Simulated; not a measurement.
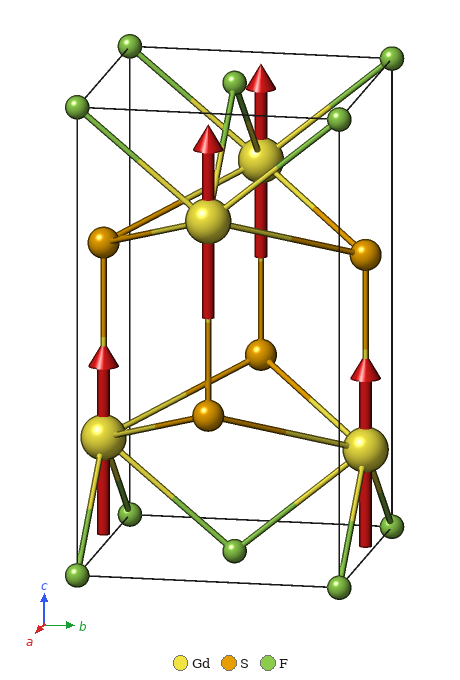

The image is a ball-and-stick drawing of a crystal, viewed slightly off an axis. Thin lines show the simulation cell, with boundary atoms drawn in all their periodic places. Arrows are the site magnetic moments above 0.25 μB (those induced on non-metal atoms are left out); longer means larger, in their computed directions (spin part only); red points roughly along the largest moment (counted as +), blue roughly against it and purple across it.

This is the state reached for GdSF. The numbers come from an electronic-structure code, DFT PBE, spin-orbit coupling, plane waves, PAW, using plane-wave cutoff 420 eV, the zone sampled with 6×6×4 points, Gaussian smearing of 0.05 eV, spinor wavefunctions.

Q: Which kind of magnetic order is this?

A: Ferromagnetic (within this cell). Site moments: 2 Gd +6.6 μB. The net spin moment of the whole cell is 13.9 μB, including what lies between the atoms and on sites without an arrow.

Its origin is a structure based on an entry of the Crystallography Open Database. It was relaxed at fixed volume with DFT PBE, spin-orbit coupling, plane waves, PAW.

At this level of theory the cell isn't at rest (stretched, at -6 GPa), so its distances can differ from those at equilibrium, the more so the softer the solid, and its magnetic state may change on relaxation.

Time and hardware: the PBE fixed-volume relaxation with spin-orbit coupling behind this (6 atoms in its input) took 3.6 min on 4 threads of Arm Neoverse V1, with a peak memory of 1.4 GiB. Launch command: `dft run input.yaml --threads 4 --pin off --max-ram 8192MiB --backend cpu --events-out ev --progress --plain --runs-dir out`. The host was shared, and the program was a development build.
